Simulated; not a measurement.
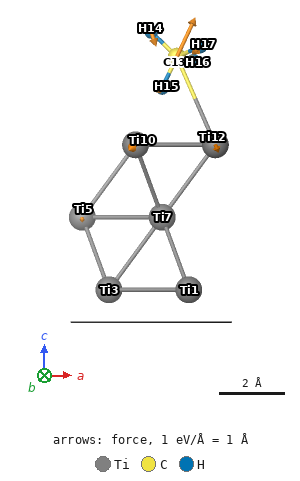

Starting geometry of a slab of composition Ti12H4C (cut from the Fm-3m phase) with the computed forces as orange arrows. The picture is a ball-and-stick view of the cell of the calculation, outlined in the plane, without the vacuum (origin shifted), seen along the b axis.

Case: 1 CH4 a cell, tilted, over a hollow Ti-Ti-Ti site. The slab is the (1 1 1) face of Ti with CH4 on it. 4 atoms are held fixed.

These are results of an electronic-structure code, DFT PBE+D3(BJ), scalar-relativistic, plane waves, PAW, not measurements.

Input
```yaml
crystal:
  lattice:
    - [5.7102790035, 0.0, 0.0]
    - [-2.8551395017, 4.9452466797, 0.0]
    - [0.0, 0.0, 24.3975232825]
  atoms:
    - { symbol: Ti, position: [0.3333333333, 0.1666666667, 0.3279021361] }
    - { symbol: Ti, position: [0.3333333333, 0.6666666667, 0.3279021361] }
    - { symbol: Ti, position: [0.8333333333, 0.1666666667, 0.3279021361] }
    - { symbol: Ti, position: [0.8333333333, 0.6666666667, 0.3279021361] }
    - { symbol: Ti, position: [0.6666666667, 0.3333333333, 0.4199924718] }
    - { symbol: Ti, position: [0.6666666667, 0.8333333333, 0.4199924718] }
    - { symbol: Ti, position: [0.1666666667, 0.3333333333, 0.4199924718] }
    - { symbol: Ti, position: [0.1666666667, 0.8333333333, 0.4199924718] }
    - { symbol: Ti, position: [0.0, 0.5, 0.5118958767] }
    - { symbol: Ti, position: [0.0, 0.0, 0.5118958767] }
    - { symbol: Ti, position: [0.5, 0.5, 0.5118958767] }
    - { symbol: Ti, position: [0.5, 0.0, 0.5118958767] }
    - { symbol: C, position: [0.2589196836, 0.4318740886, 0.6236285296] }
    - { symbol: H, position: [0.0984519389, 0.3688104947, 0.6551522212] }
    - { symbol: H, position: [0.1666666667, 0.3333333333, 0.5840343467] }
    - { symbol: H, position: [0.3638776996, 0.6547274356, 0.6186321208] }
    - { symbol: H, position: [0.4066558913, 0.3706210503, 0.6366913309] }
basis:
  ecutwfc: 420
kpoints:
  mp_grid: { grid: [4, 4, 1] }
hamiltonian:
  xc: pbe
  dispersion: d3bj
scf:
  occupations: { method: gaussian, width: 0.1 }
output:
  forces: true
  eigenvalues: true
  write_density: true
  write_potential: true
  elf: true
  volumetric_format: npy
relax:
  adjacent_minimum: "off"
  f_tol: 0.04
  max_steps: 100
  constraints: [{ sites: [0, 1, 2, 3] }]
efield:
  axis: 3
  dipole_correction: true
  ramp_width: 0.04
```

Run as
```bash
dft run input.yaml --threads 4 --pin off --max-ram 10240MiB --backend cpu --events-out ev --progress --plain --runs-dir out
```

Question: Is this structure relaxed? If not, where do the atoms go?

Answer: It isn't relaxed: the largest force vector, on C13, is 1.39 eV/Å. The final displacements have little in common with the starting forces (cosine between the two patterns 0.14). The largest move is that of H14, 2.79 Å within the plane. Largest moves by element: H 2.79 Å, C 1.26 Å, Ti 0.41 Å. The cell stays as it was. Some distances before and after: Ti11–C13 2.990 → 2.602 Å, Ti5–Ti11 2.783 → 3.122 Å, Ti6–Ti11 2.783 → 3.107 Å, Ti7–Ti11 2.783 → 3.103 Å. Among the angles between lasting bonds that change: H16–C13–H17 109.5° → 114.9°, H14–C13–H15 109.5° → 112.0°, H15–C13–H16 109.5° → 107.4°. The energy falls by 0.404 eV per cell of the calculation in 32 accepted moves (33 points after the start). Largest force component left free by the constraints: 1.2 eV/Å at the start, 0.013 eV/Å at the end. 1 step only repeated the SCF at the same geometry. Cost: 5.4 min on 4 threads of Intel(R) Xeon(R) 6975P-C (Granite Rapids), with other jobs on the host, peak memory 1.8 GiB.

Limits of the set-up: the periodic images lie only 5.7 Å apart, so the values are limited by the cell's size.
